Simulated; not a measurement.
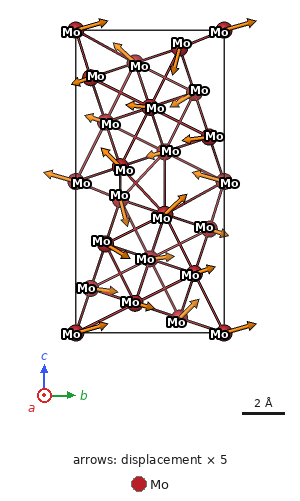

This is a relaxation of an interface cell of composition Mo. The starting structure is drawn; orange arrows show the displacements (the part carried along by the change of the cell is left out), magnified 5 times.

The picture is a ball-and-stick view of the cell of the calculation, seen along the a axis.

Case: symmetric tilt boundary Sigma 5 (2 1 0), mirror on a plane, shift [0.5, 0].

These are results of an electronic-structure code, DFT PBE, scalar-relativistic, plane waves, PAW, not measurements. Settings: plane-wave cutoff 420 eV; k-point mesh 10 × 6 × 3; occupations gaussian; smearing width 0.1 eV; no spin polarisation; cell relaxed at fixed a, b, alpha, beta, gamma; force threshold 0.02 eV/Å; at most 60 steps.

**Describe the change and its energy.**

The largest moves relative to the cell, 0.33 Å, are those of Mo atoms. The volume changes by +1.8 %, with a unchanged at 3.160 Å, b unchanged at 7.067 Å, c 14.434 → 14.691 Å (+1.8 %). Near-neighbour distances that change, for instance: Mo–Mo 2.287 → 2.788 Å, Mo–Mo 3.596 → 3.159 Å, Mo–Mo 2.223 → 2.597 Å, Mo–Mo 3.106 → 3.416 Å. The energy falls by 5.403 eV per cell of the calculation in 8 accepted moves (10 points after the start). The largest force component goes from 8.8 to 0.011 eV/Å. The pressure goes from 10.71 to −2.09 GPa. The line search rejected the trial step at point 4 of the run, counted from 0. At 1 point the geometry stayed and the basis and grid were re-selected for the new cell (energy shift of 1.6 meV per cell of the calculation at most each time).

The PBE cell relaxation behind this (20 atoms in its input) took 22 min on 4 threads of Arm Neoverse V1, with a peak memory of 2.5 GiB. The command was `dft run input.yaml --threads 4 --pin off --max-ram 11264MiB --backend cpu --events-out ev --progress --plain --runs-dir out`. The host was shared with other jobs. The program was a development build.
